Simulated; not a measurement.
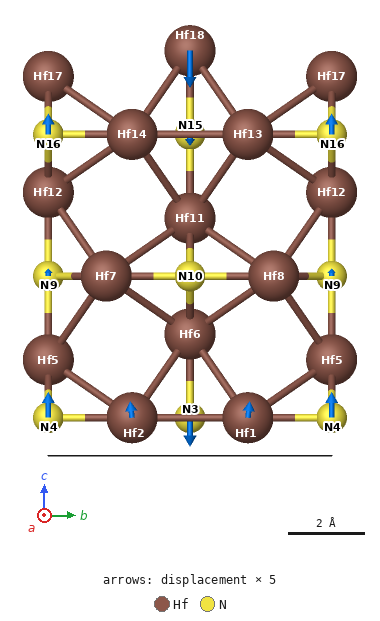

A relaxation of a slab of composition Hf2N (cut from the P4_2/mnm phase). The starting structure is drawn; blue arrows show the displacements, 5 times their true length.

The picture is a ball-and-stick view of the 2 × 1 repeat of the cell, outlined in the plane, without the vacuum (origin shifted), seen along the a axis.

The slab is the (1 1 0) face of Hf2N.

Level of theory: DFT PBEsol, scalar-relativistic, plane waves, PAW.

Input file:
```yaml
crystal:
  lattice:
    - [3.2274489607, 0.0, 0.0]
    - [0.0, 7.4890229864, 0.0]
    - [0.0, 0.0, 24.7017544579]
  atoms:
    - { symbol: Hf, position: [0.5, 0.7045366965, 0.3036221582] }
    - { symbol: Hf, position: [0.5, 0.2954633035, 0.3036221582] }
    - { symbol: "N", position: [0.0, 0.5, 0.3036221582] }
    - { symbol: "N", position: [0.5, 0.0, 0.3036221582] }
    - { symbol: Hf, position: [0.0, 0.0, 0.365633139] }
    - { symbol: Hf, position: [0.0, 0.5, 0.3932000655] }
    - { symbol: Hf, position: [0.5, 0.2045366965, 0.4552110463] }
    - { symbol: Hf, position: [0.5, 0.7954633035, 0.4552110463] }
    - { symbol: "N", position: [0.0, 0.0, 0.4552110463] }
    - { symbol: "N", position: [0.5, 0.5, 0.4552110463] }
    - { symbol: Hf, position: [0.0, 0.5, 0.5172220272] }
    - { symbol: Hf, position: [0.0, 0.0, 0.5447889537] }
    - { symbol: Hf, position: [0.5, 0.7045366965, 0.6067999345] }
    - { symbol: Hf, position: [0.5, 0.2954633035, 0.6067999345] }
    - { symbol: "N", position: [0.0, 0.5, 0.6067999345] }
    - { symbol: "N", position: [0.5, 0.0, 0.6067999345] }
    - { symbol: Hf, position: [0.0, 0.0, 0.6688109153] }
    - { symbol: Hf, position: [0.0, 0.5, 0.6963778418] }
basis:
  ecutwfc: 420
kpoints:
  mp_grid: { grid: [11, 5, 1] }
hamiltonian:
  xc: pbesol
scf:
  occupations: { method: gaussian, width: 0.1 }
output:
  forces: true
  eigenvalues: true
  write_density: true
  write_potential: true
  elf: true
  volumetric_format: npy
relax:
  adjacent_minimum: "off"
  f_tol: 0.02
  max_steps: 60
efield:
  axis: 3
  dipole_correction: true
  ramp_width: 0.04
```

Run as
```bash
dft run input.yaml --threads 4 --pin off --max-ram 9216MiB --backend cpu --events-out ev --progress --plain --runs-dir out
```

What did the optimiser do to the structure, and how much energy did it gain?

Answer. After 5 geometry steps the energy has fallen by 0.574 eV per cell of the calculation. Largest force component: 2 eV/Å at the start, 0.01 eV/Å at the end. The largest move relative to the structure's centre is that of Hf18, 0.20 Å along the normal (−c). Largest moves by element: Hf 0.20 Å, N 0.15 Å. The cell stays as it was. Among the contacts that change: N3–Hf6 2.213 → 2.350 Å, N15–Hf18 2.213 → 2.076 Å, Hf13–Hf18 3.138 → 3.022 Å, N4–Hf5 2.225 → 2.129 Å. Among the angles between lasting bonds that change: Hf1–N3–Hf2 180.0° → 167.6°, Hf13–N16–Hf14 180.0° → 173.1°, Hf1–N3–Hf6 90.0° → 83.8°.

Cost: a run of the PBEsol relaxation behind this (18 atoms in its input) took 11 min of wall time on 4 threads of Arm Neoverse V1, with a peak memory of 3.4 GiB. The host was shared, so the time is rough. The program was a development build.
